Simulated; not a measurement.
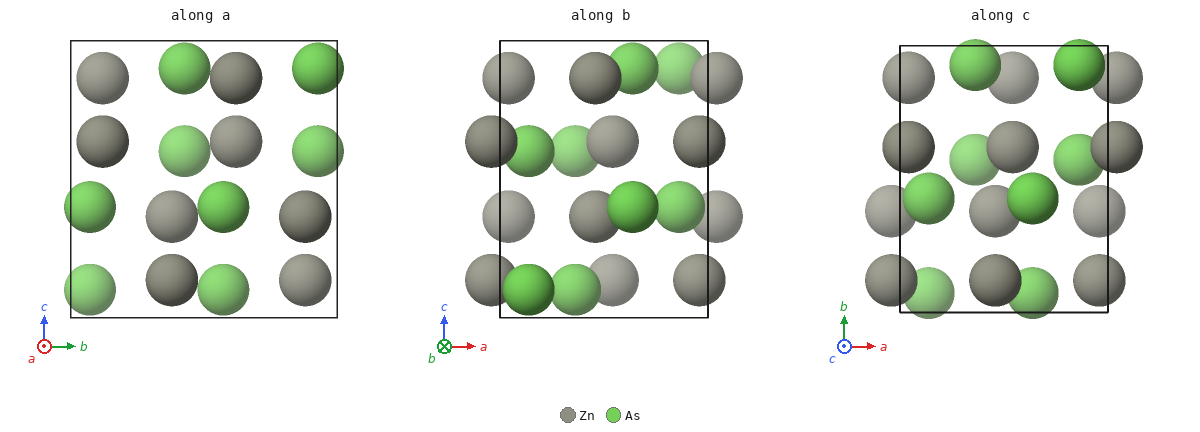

Spheres-only representation of a periodic structure, projected along the a axis, along the b axis and along the c axis. The frame is the conventional unit cell; atoms at its boundary are shown with their periodic copies.

The cell is given by a = 5.67 Å, b = 7.28 Å, c = 7.56 Å, α = 90.00°, β = 90.00°, γ = 90.00°.

### What ratio of elements does the structure have?

ZnAs. The cell holds 8 Zn, 8 As, counting shared atoms by their share.

### Name the space group.

Pbca (No. 61), with Zn on 8c and As on 8c.

Origin of the cell: a measured structure from the Crystallography Open Database. Earlier steps of the study may have refined or changed the cell and positions. It was run through an electronic-structure code as a DFT input.

Cost: the r2SCAN single point behind this (16 atoms in its input) took 45 s on 4 threads of Arm Neoverse V1, with a peak memory of 2.5 GiB. The host was shared, so the time is rough. The program was a development build.
